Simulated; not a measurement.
System: Cd, space group P6_3/mmc (No. 194).

Structure:
```
Cd
1.0
     2.96180    0.00000    0.00000
    -1.48090    2.56500    0.00000
     0.00000    0.00000    5.79700
Cd
2
Direct
  0.33333 0.66667 0.25000
  0.66667 0.33333 0.75000
```

Calculation: elements put in turn on all sites of one element of the given relaxed cell, each crystal relaxed again keeping its symmetry; energy over elements is per atom, over the elements' standard states; plane waves with PAW datasets, Γ-centred k mesh; energies extrapolated to zero smearing. Level: r2SCAN.

- wave cutoff: 500 eV

Crystals with magnetic elements were run with spin.

Describe the result: the formation energies of the crystals made by putting other elements on the sites of Cd. The cases: Sn; Co; Fe; Sr; Ag; Pb.

The lowest is Co, at −0.0007 eV/atom; the next, Sr, is 0.0048 eV/atom higher. In rising order: Co (−0.0007), Sr (0.0041), Ag (0.0074), Pb (0.0147), Fe (0.1679), Sn (0.2343), in eV/atom. The volume per atom, in Å³, is 27.0 for Sn, 10.6 for Co, 12.3 for Fe, 57.1 for Sr, 17.3 for Ag and 31.0 for Pb.

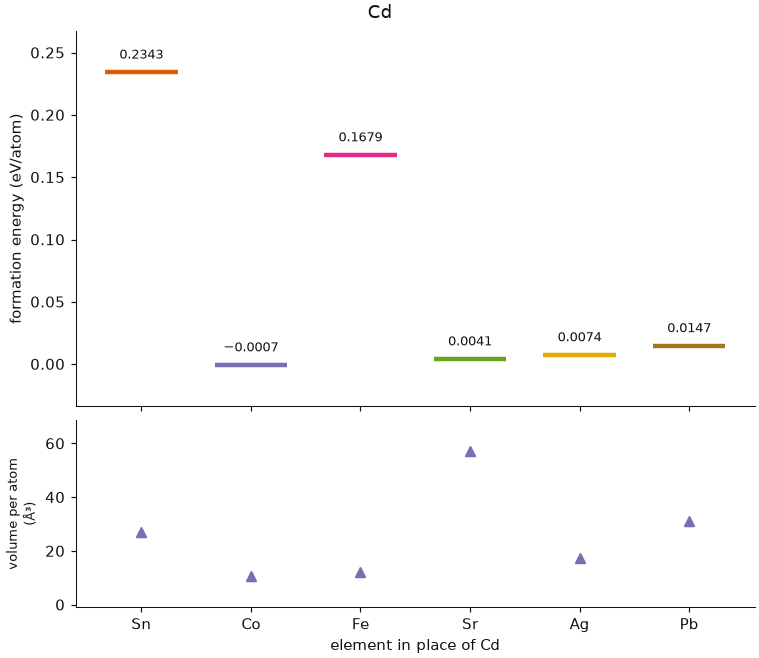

Limits of the calculation: state may not be the lowest.

Time and hardware: 7 timed runs behind this (r2SCAN cell relaxation; inputs of 2 atoms) needed 12 s to 1.9 min of wall time each (median 43 s), on one thread of AMD EPYC 9R45 (Zen 5) or Arm Neoverse V2. The hosts were shared, so the times are rough. The program was a development build.
